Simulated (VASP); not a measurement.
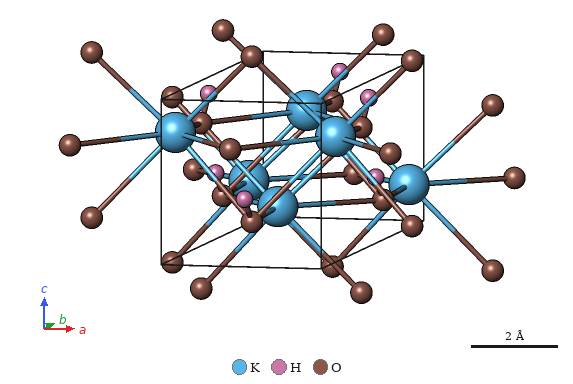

Structure drawing (ball-and-stick), viewed slightly off an axis. The edges of the drawn cell (a repeat of the simulation cell) are marked. A few atoms beyond the faces are included.

Size of the cell: a = 3.870 Å, b = 10.479 Å, c = 3.913 Å, α = 90.00°, β = 90.00°, γ = 89.91°.

Bonding distances used: H–O up to 1.27 Å, K–O up to 3.36 Å (cut-off distances).

The composition is KHO.

> What are the neighbours of H?

One O at about 1.0 Å.

> Describe the connectivity.

With all bonds counted the structure is a three-dimensional framework. Leaving out the bonds to K, what remains is separate HO groups.

Its origin is a structure listed in the Materials Project. The cell was then strained or its atoms displaced on purpose. An electronic-structure calculation with VASP was run on it.

Timing: the PBE single point behind this (6 atoms in its input) took 3 min on one MPI rank of Intel Xeon Platinum 8488C. Command: `mpirun -np 1 vasp_std`. The host was shared with other jobs, which can slow a run.
